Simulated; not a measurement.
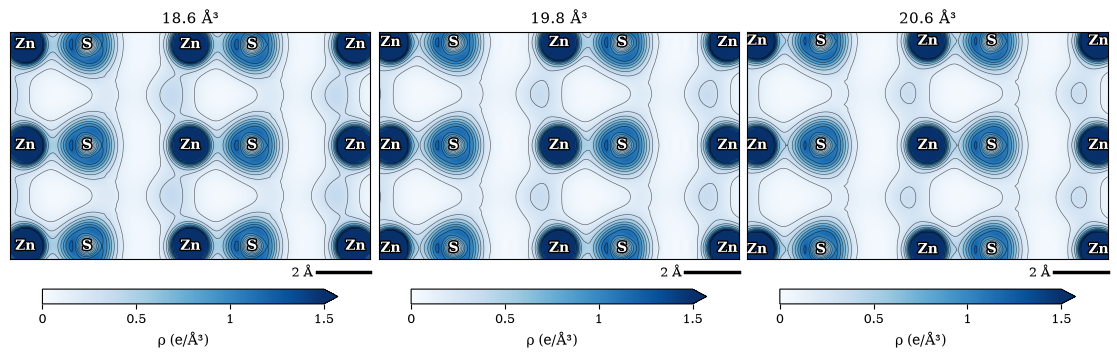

ZnS. The valence charge density (pseudo) of cells scaled evenly to different volumes (given per atom above each panel), on the (11̄0) plane of each (indices in the axes of the cell below), at one length scale and on one colour scale.

All numbers below come from Kohn-Sham DFT of a periodic cell, r2SCAN, built-in PAW.

Core electrons are frozen (PAW), and the valence fields are smoothed inside the atomic spheres.

The largest cell:

```
CELL_PARAMETERS angstrom
3.87300 0.00000 0.00000
-1.93650 3.35412 0.00000
0.00000 0.00000 12.68476
ATOMIC_POSITIONS crystal
Zn 0.66667 0.33333 0.75000
Zn 0.33333 0.66667 0.25000
Zn 0.00000 0.00000 0.50000
Zn 0.00000 0.00000 0.00000
S 0.66667 0.33333 0.93750
S 0.33333 0.66667 0.43750
S 0.00000 0.00000 0.68750
S 0.00000 0.00000 0.18750
```

| volume (Å³/atom) | Zn–S contact in the plane (Å) | ρ at its midpoint (e/Å³) | pressure (GPa) | gap on the mesh (eV) | 
| --- | --- | --- | --- | --- |
| 18.62 | 2.300 | 0.543 | 4.4 | 2.98 | 
| 19.01 | 2.316 | ? | ? | ? | 
| 19.81 | 2.348 | 0.496 | −0.9 | 2.69 | 
| 20.60 | 2.378 | 0.465 | −3.6 | 2.51 | 

Question: What values belong in the row with question marks?

Answer: Over the known rows ln ρ falls by 1.98 per Å of Zn–S distance (a least-squares line), which gives 0.527 e/Å³ at 2.316 Å; the calculation gives 0.528 e/Å³. For the pressure, a straight line in volume between the neighbouring rows gives 2.7 GPa; the calculation gives 2.4. For the gap on the mesh, a straight line in volume between the neighbouring rows gives 2.88 eV; the calculation gives 2.88.

Run times: 4 timed runs behind this (r2SCAN single point; inputs of 8 atoms) needed 13 to 16 s of wall time each, on 2 threads of Intel Xeon Platinum 8488C (Sapphire Rapids). Launch command: `dft run input.yaml --threads 2 --pin off --max-ram 5120MiB --backend cpu --events-out ev --progress --plain --runs-dir out`. The hosts were shared, and the program was a development build.
